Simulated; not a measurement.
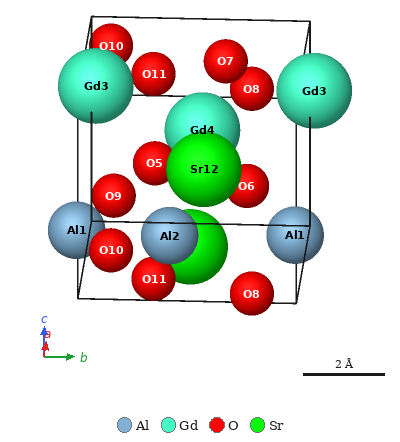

Figure 1. The structure as given in the input (spheres-only view of the cell of the calculation, seen at an oblique angle; atoms are numbered from 1 in the order of the input). An atom can appear more than once, as a periodic image.

## Run report: SrGd2Al2O7, molecular dynamics (part 1 of 5)

The run: molecular dynamics of SrGd2Al2O7 (disordered cell, 12 atoms in the cell). Method and program: DFT PBE, scalar-relativistic, plane waves, PAW, spin-polarised.

The structure derives from a Materials Project entry. It belongs to a series of runs on one base structure; here: quench, thermostat set-point from 3794 to 300 K. Figures and captions count atoms from 1; the log counts them from 0 in places.

**Log**
```
Warning: md: disabling space-group detection — thermal motion breaks the input geometry's symmetry, so no spatial operation reduces the k-mesh or symmetrises the density; time reversal is kept, so that k and −k are solved as one point where they differ and the mesh holds both, and exact exchange and, on two spinor components, a DFT+U term hold to it where the run has them: on two components no moment then forms, and a state that bears one, which a typed moment (crystal.atoms[].spin; refused beside efield: under a hybrid functional) reaches, can lie lower, under hf by electronvolts; crystal.symmetry.detect: false (a key that needs symmetry detection or time reversal refuses this as the deck is read) with time_reversal: false beside it drops time reversal too
Warning: scf.convergence.dr2_threshold = 1e-6 eV is looser than this run's default, which is 1e-7 eV or tighter. The error in the forces grows as the threshold's square root, so leave the key out unless less accurate forces are enough
Warning: output.stress: scf.convergence.dr2_threshold = 1e-6 eV is looser than the 1.2e-9 eV advised for a printed stress (1e-10 eV for each atom of the cell: 12). What an SCF threshold leaves in a stress goes as its square root, and in the free energy as the threshold itself, and one threshold admits the most on a small cell: of the crystals measured, under no hybrid functional and no lock of the moments, on runs that ended without the residual-converged pass, on stresses that held no estimate of that error, the worst erred by over 100 MPa in a component at 1e-7 eV an atom and by under 5 at 1e-10. Set scf.convergence.dr2_threshold to 1.2e-9 eV or tighter. The threshold is an SCF's pass mark: one that does not reach it within its budget of iterations ends unconverged, or closes short of it on a stop that the run arms, and scf.convergence.dr2_threshold's page says what that costs each kind of run
Gd: projections on atomic orbitals take those of the free atom [Kr 4d10] 4f7 5s2 5p6 5d1 6s2, of charge +0.00 (hamiltonian.pseudopotentials.projection_atoms); the dataset's partial waves leave at most 2.5e-4 of an orbital's norm unspanned inside its sphere
Engine: dft, x86_64-unknown-linux-gnu
Pseudopotentials: kind: paw
Pseudopotential: Al, paw, valence charge 3, recommended cutoff 420 eV (normal), Al.paw
Pseudopotential: Gd, paw, valence charge 18, recommended cutoff 420 eV (normal), Gd.paw
Pseudopotential: O, paw, valence charge 6, recommended cutoff 420 eV (normal), O.paw
Pseudopotential: Sr, paw, valence charge 10, recommended cutoff 420 eV (normal), Sr.paw
Functional definition: PBE
  parameter kappa = 0.804
  parameter beta = 0.06672455060314922
  exchange = pbe_x(kappa = kappa, mu = beta*pi^2/3)
  correlation = pbe_c(beta = beta)
Crystal: 12 atoms, lattice volume = 159.760 Å³
Basis set: ecut = 420 eV, 3119 PW (Γ), exchange–correlation on 80×80×80 points (8 copies of the dense FFT grid, shifted against one another)
Bands: 67, of which v1, the nominal top of the filled ones, is band 47 counted from 1 (46 counted from 0)
Symmetry: 1 space group operations
k-points: 1
Non-local potential: Al, projectors of the file, l = 0: 2, l = 1: 2, l = 2: 1
Non-local potential: Gd, projectors of the file, l = 0: 3, l = 1: 2, l = 2: 2, l = 3: 3
Non-local potential: O, projectors of the file, l = 0: 2, l = 1: 2, l = 2: 1
Non-local potential: Sr, projectors of the file, l = 0: 3, l = 1: 2, l = 2: 2
PAW form: soft (Blöchl's): semilocal exchange-correlation on the pseudo side does not see the compensation charge
PAW one-centre angular grid: Al, 110 points (default); XC on 64 Gauss nodes
PAW one-centre angular grid: Gd, 590 points (default); XC on 64 Gauss nodes
PAW one-centre angular grid: O, 110 points (default); XC on 64 Gauss nodes
PAW one-centre angular grid: Sr, 110 points (default); XC on 64 Gauss nodes
Initial density: superposition of atomic densities (chi_scale 0.1, normalization cell, long waves kept (reshape's long-wave potential 0.09 eV rms))
Starting moments: Σ|m| = 14.94 μB on 2 of 12 sites
Initial wavefunctions: pseudopotential atomic-orbital guess
Functional: x = pbe(κ = 0.804, μ = 0.2195149727645171), c = pbe(β = 0.06672455060314922)
SCF iter   1: F=—  HF=-27280.608367 eV  |F-HF|=—  |Δ(HF+E_count)|=         —  Δρ=4.84e-1 (↑1.98e-1 ↓4.84e-1)  dr2=8.91e2  dr2_m=4.27e1  M=2.370 μB ∫|m|=3.024 μB  β_m=0.03  ethr=3.10e-3  ⟨swp⟩=7.5  Hψ=657  notcnv=0
Mixer restart at iter 1: flushing history
preconditioner: auto → Resta (q_TF=auto, 2.497 Å⁻¹)  ε∞=5.9  [insulator: Δε(μ)=0.104 eV  Ē_g=12.430 eV  σ=0.100 eV  W_gap=0.52  n_scr=32 (ndim 8)  ℏωp=27.6 eV  f_vac=0.000  D(μ)=12.14/eV (n_scr^D=146)  ε∞_Penn≈5.9]
spin=Collinear: Resta preconditioning applied to the charge; magnetization (m = ρ↑ − ρ↓) channel mixes plain (no charge-response kernel on spin).
SCF iter   2: F=—  HF=-27265.284060 eV  |F-HF|=—  |Δ(HF+E_count)|=    1.53e1  Δρ=1.55e-1 (↑1.55e-1 ↓1.33e-1)  dr2=2.34e1  dr2_m=2.81e1  M=14.000 μB ∫|m|=14.018 μB  β_m=1.00  ethr=3.10e-3  ⟨swp⟩=4.0  Hψ=277  notcnv=0  defer=29
SCF iter   3: F=—  HF=-27263.009524 eV  |F-HF|=—  |Δ(HF+E_count)|=    2.27e0  Δρ=2.53e-1 (↑6.98e-2 ↓2.53e-1)  dr2=1.92e2  dr2_m=1.73e1  M=10.148 μB ∫|m|=10.472 μB  β_m=0.04  ethr=3.10e-3  ⟨swp⟩=3.0  Hψ=284  notcnv=0  defer=21
Mixer restart at iter 3: flushing history
SCF iter   4: F=—  HF=-27261.083601 eV  |F-HF|=—  |Δ(HF+E_count)|=    1.93e0  Δρ=5.15e-2 (↑5.15e-2 ↓4.42e-2)  dr2=1.08e1  dr2_m=2.17e0  M=14.000 μB ∫|m|=14.007 μB  β_m=0.26  ethr=3.10e-3  ⟨swp⟩=4.0  Hψ=260  notcnv=0  defer=21
Mixer restart at iter 4: flushing history
SCF iter   5: F=—  HF=-27261.087426 eV  |F-HF|=—  |Δ(HF+E_count)|=   3.83e-3  Δρ=4.31e-2 (↑4.31e-2 ↓3.92e-2)  dr2=7.65e0  dr2_m=1.61e0  M=14.000 μB ∫|m|=14.013 μB  β_m=0.43  ethr=3.10e-3  ⟨swp⟩=1.5  Hψ=171  notcnv=0  defer=21
Mixer restart at iter 5: flushing history
SCF iter   6: F=—  HF=-27261.355367 eV  |F-HF|=—  |Δ(HF+E_count)|=   2.68e-1  Δρ=3.17e-2 (↑3.17e-2 ↓3.07e-2)  dr2=5.51e0  dr2_m=7.64e-1  M=14.000 μB ∫|m|=14.018 μB  β_m=0.72  ethr=3.10e-3  ⟨swp⟩=1.5  Hψ=128  notcnv=0  defer=21
Mixer restart at iter 6: flushing history
SCF iter   7: F=—  HF=-27262.300804 eV  |F-HF|=—  |Δ(HF+E_count)|=   9.45e-1  Δρ=2.03e-2 (↑2.03e-2 ↓2.00e-2)  dr2=3.53e0  dr2_m=1.43e-1  M=14.000 μB ∫|m|=14.021 μB  β_m=0.91  ethr=3.10e-3  ⟨swp⟩=2.0  Hψ=130  notcnv=0  defer=21
Mixer restart at iter 7: flushing history
SCF iter   8: F=—  HF=-27263.723683 eV  |F-HF|=—  |Δ(HF+E_count)|=    1.42e0  Δρ=1.46e-2 (↑1.46e-2 ↓1.38e-2)  dr2=2.07e0  dr2_m=1.74e-2  M=14.000 μB ∫|m|=14.023 μB  β_m=0.30  ethr=3.10e-3  ⟨swp⟩=2.0  Hψ=150  notcnv=0  defer=21
Mixer restart at iter 8: flushing history
spin-set hold released at iteration 8 (site moments contracting): the magnetisation degrees of freedom join the quasi-Newton model from the next iteration; the mixer history was flushed
SCF iter   9: F=—  HF=-27264.880719 eV  |F-HF|=—  |Δ(HF+E_count)|=    1.16e0  Δρ=1.12e-2 (↑1.12e-2 ↓1.10e-2)  dr2=1.19e0  dr2_m=1.29e-2  M=14.000 μB ∫|m|=14.026 μB  β_m=0.65  ethr=2.21e-3  ⟨swp⟩=2.0  Hψ=129  notcnv=0  defer=21
SCF iter  10: F=—  HF=-27266.066251 eV  |F-HF|=—  |Δ(HF+E_count)|=    1.19e0  Δρ=2.91e-3 (↑2.91e-3 ↓2.65e-3)  dr2=5.51e-2  dr2_m=7.10e-4  M=14.000 μB ∫|m|=14.039 μB  β_m=0.82  ethr=1.27e-3  ⟨swp⟩=4.0  Hψ=246  notcnv=0  defer=20
SCF iter  11: F=—  HF=-27266.078945 eV  |F-HF|=—  |Δ(HF+E_count)|=   1.27e-2  Δρ=1.37e-3 (↑1.37e-3 ↓1.30e-3)  dr2=1.20e-2  dr2_m=5.43e-5  M=14.000 μB ∫|m|=14.037 μB  β_m=0.79  ethr=5.86e-5  ⟨swp⟩=2.5  Hψ=225  notcnv=0  defer=20
SCF iter  12: F=—  HF=-27266.081385 eV  |F-HF|=—  |Δ(HF+E_count)|=   2.44e-3  Δρ=9.07e-4 (↑8.33e-4 ↓9.07e-4)  dr2=5.78e-3  dr2_m=2.64e-5  M=14.000 μB ∫|m|=14.040 μB  β_m=0.68  ethr=1.28e-5  ⟨swp⟩=2.0  Hψ=223  notcnv=0  defer=20
SCF iter  13: F=—  HF=-27266.080914 eV  |F-HF|=—  |Δ(HF+E_count)|=   4.71e-4  Δρ=3.94e-4 (↑3.88e-4 ↓3.94e-4)  dr2=1.29e-3  dr2_m=2.65e-6  M=14.000 μB ∫|m|=14.038 μB  β_m=0.84  ethr=6.15e-6  ⟨swp⟩=2.5  Hψ=197  notcnv=0  defer=20
SCF iter  14: F=—  HF=-27266.081531 eV  |F-HF|=—  |Δ(HF+E_count)|=   6.16e-4  Δρ=3.46e-4 (↑3.46e-4 ↓3.39e-4)  dr2=6.83e-4  dr2_m=3.42e-6  M=14.000 μB ∫|m|=14.038 μB  β_m=0.67  ethr=1.37e-6  ⟨swp⟩=2.0  Hψ=211  notcnv=0  defer=20
SCF iter  15: F=—  HF=-27266.081482 eV  |F-HF|=—  |Δ(HF+E_count)|=   4.91e-5  Δρ=5.59e-5 (↑5.59e-5 ↓4.82e-5)  dr2=1.91e-5  dr2_m=2.82e-7  M=14.000 μB ∫|m|=14.038 μB  β_m=0.83  ethr=7.27e-7  ⟨swp⟩=2.0  Hψ=181  notcnv=0  defer=20
SCF iter  16: F=—  HF=-27266.081503 eV  |F-HF|=—  |Δ(HF+E_count)|=   2.11e-5  Δρ=4.80e-5 (↑4.06e-5 ↓4.80e-5)  dr2=1.18e-5  dr2_m=1.41e-7  M=14.000 μB ∫|m|=14.038 μB  β_m=0.70  ethr=2.03e-8  ⟨swp⟩=2.0  Hψ=208  notcnv=0  defer=20
SCF iter  17: F=—  HF=-27266.081502 eV  |F-HF|=—  |Δ(HF+E_count)|=   1.09e-6  Δρ=1.30e-5 (↑1.23e-5 ↓1.30e-5)  dr2=1.39e-6  dr2_m=1.15e-8  M=14.000 μB ∫|m|=14.038 μB  β_m=0.77  ethr=1.26e-8  ⟨swp⟩=2.0  Hψ=206  notcnv=0  defer=20
SCF iter  18: F=-27266.081502 eV  HF=-27266.081502 eV  |F-HF|=1.83e-8  |Δ(HF+E_count)|=   5.60e-7  Δρ=6.19e-6 (↑6.19e-6 ↓6.16e-6)  dr2=3.10e-7  dr2_m=1.28e-9  M=14.000 μB ∫|m|=14.038 μB  ethr=1.06e-9  ⟨swp⟩=14.0  Hψ=759  notcnv=0
SCF 1 converged in 18 iterations: F = -27266.081502 eV  dr2 = 3.10e-7
  greatest PAW one-centre occupation: 1.000 electrons in one spin orbital (limit 2), on the Gd atom at site 3 (counted from 0), in its partial waves of l = 0
md step     0: t =     0.00 fs  T =  3477.8 K (target 3794.0 K)  F+E_penalty+E_count = -27266.08150230 eV  E_kin = 5.394537 eV  P_inst = 23.3353 GPa  (18 SCF iters)
Initial density: handed on by an earlier stage of this run
Starting moments: Σ|m| = 14.94 μB on 2 of 12 sites; this step starts from the density that it was given
Initial wavefunctions: those handed on with the density
iter 1 solved again at ethr=5.50e-5 eV; its pass at ethr=3.10e-3 eV (dr2=5.17e-2 eV) is discarded
SCF iter   1: F=—  HF=-27266.093240 eV  |F-HF|=—  |Δ(HF+E_count)|=         —  Δρ=5.58e-3 (↑5.06e-3 ↓5.58e-3)  dr2=5.42e-2  dr2_m=2.55e-2  M=14.000 μB ∫|m|=14.039 μB  β_m=0.30  ethr=5.50e-5  ⟨swp⟩=2.0  Hψ=601  notcnv=0
preconditioner: auto → Resta (q_TF=auto, 2.497 Å⁻¹)  ε∞=5.5  [insulator: Δε(μ)=1.702 eV  Ē_g=12.959 eV  σ=0.100 eV  W_gap=1.00  n_scr=32 (ndim 8)  ℏωp=27.6 eV  f_vac=0.055  D(μ)=0.00/eV (n_scr^D=0)  ε∞_Penn≈5.5]
spin=Collinear: Resta preconditioning applied to the charge; magnetization (m = ρ↑ − ρ↓) channel mixes plain (no charge-response kernel on spin).
SCF iter   2: F=—  HF=-27266.091977 eV  |F-HF|=—  |Δ(HF+E_count)|=   1.26e-3  Δρ=3.99e-3 (↑3.67e-3 ↓3.99e-3)  dr2=2.69e-2  dr2_m=1.34e-2  M=14.000 μB ∫|m|=14.039 μB  β_m=0.64  ethr=5.50e-5  ⟨swp⟩=1.5  Hψ=141  notcnv=0
SCF iter   3: F=—  HF=-27266.093552 eV  |F-HF|=—  |Δ(HF+E_count)|=   1.57e-3  Δρ=9.92e-4 (↑9.92e-4 ↓9.70e-4)  dr2=5.45e-3  dr2_m=1.86e-4  M=14.000 μB ∫|m|=14.040 μB  β_m=0.55  ethr=2.86e-5  ⟨swp⟩=2.0  Hψ=243  notcnv=0
SCF iter   4: F=—  HF=-27266.091970 eV  |F-HF|=—  |Δ(HF+E_count)|=   1.58e-3  Δρ=2.51e-4 (↑2.21e-4 ↓2.51e-4)  dr2=3.79e-4  dr2_m=9.01e-6  M=14.000 μB ∫|m|=14.040 μB  β_m=0.70  ethr=5.80e-6  ⟨swp⟩=2.0  Hψ=242  notcnv=0
SCF iter   5: F=—  HF=-27266.092005 eV  |F-HF|=—  |Δ(HF+E_count)|=   3.46e-5  Δρ=1.28e-4 (↑1.28e-4 ↓1.24e-4)  dr2=1.10e-4  dr2_m=1.11e-6  M=14.000 μB ∫|m|=14.040 μB  β_m=0.67  ethr=4.03e-7  ⟨swp⟩=2.5  Hψ=227  notcnv=0
SCF iter   6: F=—  HF=-27266.091992 eV  |F-HF|=—  |Δ(HF+E_count)|=   1.23e-5  Δρ=4.06e-5 (↑4.06e-5 ↓3.91e-5)  dr2=1.17e-5  dr2_m=3.02e-7  M=14.000 μB ∫|m|=14.040 μB  β_m=0.77  ethr=1.17e-7  ⟨swp⟩=2.0  Hψ=181  notcnv=0
SCF iter   7: F=—  HF=-27266.091995 eV  |F-HF|=—  |Δ(HF+E_count)|=   2.48e-6  Δρ=2.47e-5 (↑2.37e-5 ↓2.47e-5)  dr2=4.21e-6  dr2_m=6.69e-8  M=14.000 μB ∫|m|=14.040 μB  β_m=0.80  ethr=1.24e-8  ⟨swp⟩=2.0  Hψ=189  notcnv=0
SCF iter   8: F=—  HF=-27266.091996 eV  |F-HF|=—  |Δ(HF+E_count)|=   9.73e-7  Δρ=1.80e-5 (↑1.63e-5 ↓1.80e-5)  dr2=1.79e-6  dr2_m=9.18e-9  M=14.000 μB ∫|m|=14.040 μB  β_m=0.69  ethr=4.47e-9  ⟨swp⟩=2.0  Hψ=216  notcnv=0
SCF iter   9: F=-27266.091996 eV  HF=-27266.091996 eV  |F-HF|=1.94e-8  |Δ(HF+E_count)|=   1.65e-7  Δρ=4.70e-6 (↑4.70e-6 ↓4.56e-6)  dr2=1.70e-7  dr2_m=5.68e-10  M=14.000 μB ∫|m|=14.040 μB  ethr=1.06e-9  ⟨swp⟩=9.5  Hψ=582  notcnv=0
SCF 2 converged in 9 iterations: F = -27266.091996 eV  dr2 = 1.70e-7
[... from here on the iterations of each SCF are left out, up to the last one ...]
md step     1: t =     2.00 fs  T =  3735.7 K (target 3786.7 K)  F+E_penalty+E_count = -27266.09199557 eV  E_kin = 5.794516 eV  P_inst = 23.3867 GPa  (9 SCF iters)
[... from here on the SCF iterations and repeated set-up lines of each step are left out, up to the last step ...]
SCF 3 converged in 9 iterations: F = -27266.061521 eV  dr2 = 2.55e-7
md step     2: t =     4.00 fs  T =  3447.7 K (target 3772.2 K)  F+E_penalty+E_count = -27266.06152052 eV  E_kin = 5.347741 eV  P_inst = 22.8589 GPa  (9 SCF iters)
SCF 4 converged in 8 iterations: F = -27266.029248 eV  dr2 = 5.64e-7
md step     3: t =     6.00 fs  T =  2683.3 K (target 3757.6 K)  F+E_penalty+E_count = -27266.02924784 eV  E_kin = 4.162102 eV  P_inst = 21.7471 GPa  (8 SCF iters)
SCF 5 converged in 8 iterations: F = -27266.049265 eV  dr2 = 2.57e-7
md step     4: t =     8.00 fs  T =  3451.7 K (target 3743.0 K)  F+E_penalty+E_count = -27266.04926460 eV  E_kin = 5.353954 eV  P_inst = 22.0248 GPa  (8 SCF iters)
SCF 6 converged in 8 iterations: F = -27266.019682 eV  dr2 = 5.83e-7
md step     5: t =    10.00 fs  T =  3632.1 K (target 3728.5 K)  F+E_penalty+E_count = -27266.01968227 eV  E_kin = 5.633782 eV  P_inst = 21.8203 GPa  (8 SCF iters)
SCF 7 converged in 9 iterations: F = -27265.957161 eV  dr2 = 1.56e-7
md step     6: t =    12.00 fs  T =  3743.7 K (target 3713.9 K)  F+E_penalty+E_count = -27265.95716105 eV  E_kin = 5.806949 eV  P_inst = 21.7081 GPa  (9 SCF iters)
SCF 8 converged in 8 iterations: F = -27265.852258 eV  dr2 = 5.71e-7
md step     7: t =    14.00 fs  T =  3576.7 K (target 3699.4 K)  F+E_penalty+E_count = -27265.85225820 eV  E_kin = 5.547898 eV  P_inst = 21.5529 GPa  (8 SCF iters)
SCF 9 converged in 8 iterations: F = -27265.772601 eV  dr2 = 3.45e-7
md step     8: t =    16.00 fs  T =  3858.3 K (target 3684.8 K)  F+E_penalty+E_count = -27265.77260099 eV  E_kin = 5.984752 eV  P_inst = 21.8526 GPa  (8 SCF iters)
SCF 10 converged in 8 iterations: F = -27265.703571 eV  dr2 = 6.36e-7
md step     9: t =    18.00 fs  T =  4363.7 K (target 3670.3 K)  F+E_penalty+E_count = -27265.70357059 eV  E_kin = 6.768686 eV  P_inst = 22.5246 GPa  (8 SCF iters)
SCF 11 converged in 9 iterations: F = -27265.471567 eV  dr2 = 1.37e-7
md step    10: t =    20.00 fs  T =  3626.3 K (target 3655.7 K)  F+E_penalty+E_count = -27265.47156674 eV  E_kin = 5.624816 eV  P_inst = 22.5539 GPa  (9 SCF iters)
SCF 12 converged in 9 iterations: F = -27265.304220 eV  dr2 = 1.55e-7
md step    11: t =    22.00 fs  T =  3304.5 K (target 3641.1 K)  F+E_penalty+E_count = -27265.30422042 eV  E_kin = 5.125615 eV  P_inst = 22.9350 GPa  (9 SCF iters)
SCF 13 converged in 9 iterations: F = -27265.405588 eV  dr2 = 1.63e-7
md step    12: t =    24.00 fs  T =  3805.9 K (target 3626.6 K)  F+E_penalty+E_count = -27265.40558796 eV  E_kin = 5.903376 eV  P_inst = 23.4993 GPa  (9 SCF iters)
SCF 14 converged in 8 iterations: F = -27265.794636 eV  dr2 = 6.27e-7
md step    13: t =    26.00 fs  T =  3534.4 K (target 3612.0 K)  F+E_penalty+E_count = -27265.79463585 eV  E_kin = 5.482276 eV  P_inst = 22.5828 GPa  (8 SCF iters)
SCF 15 converged in 8 iterations: F = -27266.243302 eV  dr2 = 4.32e-7
md step    14: t =    28.00 fs  T =  3995.5 K (target 3597.5 K)  F+E_penalty+E_count = -27266.24330219 eV  E_kin = 6.197575 eV  P_inst = 22.1806 GPa  (8 SCF iters)
SCF 16 converged in 8 iterations: F = -27266.517966 eV  dr2 = 8.96e-7
md step    15: t =    30.00 fs  T =  3642.3 K (target 3582.9 K)  F+E_penalty+E_count = -27266.51796637 eV  E_kin = 5.649613 eV  P_inst = 21.2195 GPa  (8 SCF iters)
SCF 17 converged in 9 iterations: F = -27266.728397 eV  dr2 = 1.06e-7
md step    16: t =    32.00 fs  T =  4727.1 K (target 3568.3 K)  F+E_penalty+E_count = -27266.72839717 eV  E_kin = 7.332316 eV  P_inst = 21.8567 GPa  (9 SCF iters)
SCF 18 converged in 9 iterations: F = -27266.836140 eV  dr2 = 1.49e-7
md step    17: t =    34.00 fs  T =  5105.7 K (target 3553.8 K)  F+E_penalty+E_count = -27266.83614028 eV  E_kin = 7.919523 eV  P_inst = 21.8542 GPa  (9 SCF iters)
SCF 19 converged in 8 iterations: F = -27266.670432 eV  dr2 = 9.17e-7
md step    18: t =    36.00 fs  T =  5131.7 K (target 3539.2 K)  F+E_penalty+E_count = -27266.67043240 eV  E_kin = 7.959851 eV  P_inst = 21.8975 GPa  (8 SCF iters)
SCF 20 converged in 8 iterations: F = -27266.260844 eV  dr2 = 7.01e-7
md step    19: t =    38.00 fs  T =  4474.4 K (target 3524.7 K)  F+E_penalty+E_count = -27266.26084399 eV  E_kin = 6.940275 eV  P_inst = 21.3310 GPa  (8 SCF iters)
SCF 21 converged in 8 iterations: F = -27265.941438 eV  dr2 = 4.37e-7
md step    20: t =    40.00 fs  T =  3871.4 K (target 3510.1 K)  F+E_penalty+E_count = -27265.94143794 eV  E_kin = 6.005025 eV  P_inst = 20.2769 GPa  (8 SCF iters)
SCF 22 converged in 8 iterations: F = -27265.623165 eV  dr2 = 7.11e-7
md step    21: t =    42.00 fs  T =  3851.2 K (target 3495.6 K)  F+E_penalty+E_count = -27265.62316520 eV  E_kin = 5.973687 eV  P_inst = 19.7168 GPa  (8 SCF iters)
SCF 23 converged in 9 iterations: F = -27265.198109 eV  dr2 = 1.41e-7
md step    22: t =    44.00 fs  T =  3232.1 K (target 3481.0 K)  F+E_penalty+E_count = -27265.19810939 eV  E_kin = 5.013338 eV  P_inst = 18.8791 GPa  (9 SCF iters)
SCF 24 converged in 9 iterations: F = -27264.790730 eV  dr2 = 1.14e-7
md step    23: t =    46.00 fs  T =  3046.5 K (target 3466.4 K)  F+E_penalty+E_count = -27264.79072987 eV  E_kin = 4.725417 eV  P_inst = 18.8425 GPa  (9 SCF iters)
SCF 25 converged in 9 iterations: F = -27264.462563 eV  dr2 = 2.02e-7
md step    24: t =    48.00 fs  T =  3451.2 K (target 3451.9 K)  F+E_penalty+E_count = -27264.46256264 eV  E_kin = 5.353272 eV  P_inst = 19.4054 GPa  (9 SCF iters)
SCF 26 converged in 9 iterations: F = -27264.270651 eV  dr2 = 2.96e-7
md step    25: t =    50.00 fs  T =  4282.4 K (target 3437.3 K)  F+E_penalty+E_count = -27264.27065077 eV  E_kin = 6.642591 eV  P_inst = 20.2922 GPa  (9 SCF iters)
SCF 27 converged in 9 iterations: F = -27264.243283 eV  dr2 = 2.51e-7
```

Run time: a run of the PBE dynamics calculation behind this (12 atoms in its input) needed 7.7 min on 8 threads of AMD EPYC 7R43 (Zen 3), with a peak memory of 0.5 GiB. Command: `dft run input.yaml --threads 8 --pin off --max-ram 14336MiB --backend cpu --events-out ev --progress --plain --runs-dir out`. The host was shared with other jobs. The program was a development build.
